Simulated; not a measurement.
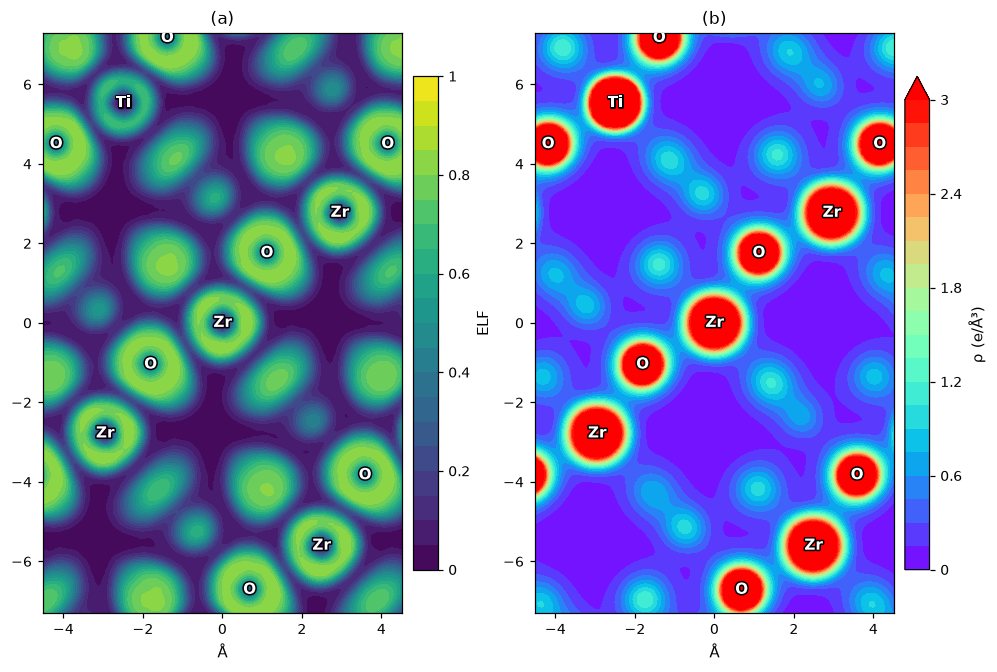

Figure 1: Zr9TiO20 (cell charge +1, with a compensating background) (cell with a defect). (a) ELF; (b) valence pseudo-density on the (110) plane of the calculation cell.

The program warned that a starting moment wasn't kept; spin-polarised.

Level of theory: DFT PBE, scalar-relativistic, plane waves, PAW.

In a PAW calculation such maps are meaningful between the atoms, not at the nuclei.

Q: What does the map show?

A: The plane passes through Ti, Zr and O nuclei.
Atoms just off the plane (Zr, 0.9 Å away and O, 0.7 Å away) can leave unmarked features too.
Ti–O (1.98 Å): ρ at the midpoint is about 0.67 e/Å³; the ELF peaks at about 0.85 in the valence shell of O, 0.6 Å from its nucleus, and is about 0.20 at the midpoint: no shared electron pair shows on this line.
Zr–O (2.10 Å): the density is about 0.67 e/Å³ at the midpoint; the ELF peaks at about 0.85 in the valence shell of O, 0.6 Å from its nucleus, and drops to about 0.20 between the two atoms (no shared electron pair shows on this line).
Zr–O (2.12 Å): ρ at the midpoint is about 0.63 e/Å³; the ELF peaks at about 0.85 in the valence shell of O, 0.6 Å from its nucleus, and drops to about 0.20 between the two atoms: no shared electron pair shows on this line.
Between the atoms the lowest density in this plane is 0.01 e/Å³.
The features right at Ti and Zr lie inside the PAW spheres, where the map follows smoothed inner orbitals and isn't to be read closely.

Timing: the PBE relaxation behind this (30 atoms in its input) took 2.7 min of wall time on 4 threads of Intel Xeon 6975P-C (Granite Rapids), with a peak memory of 1.8 GiB. The command was `dft run input.yaml --threads 4 --pin off --max-ram 10240MiB --backend cpu --events-out ev --progress --plain --runs-dir out`. The host was shared, and the program was a development build.
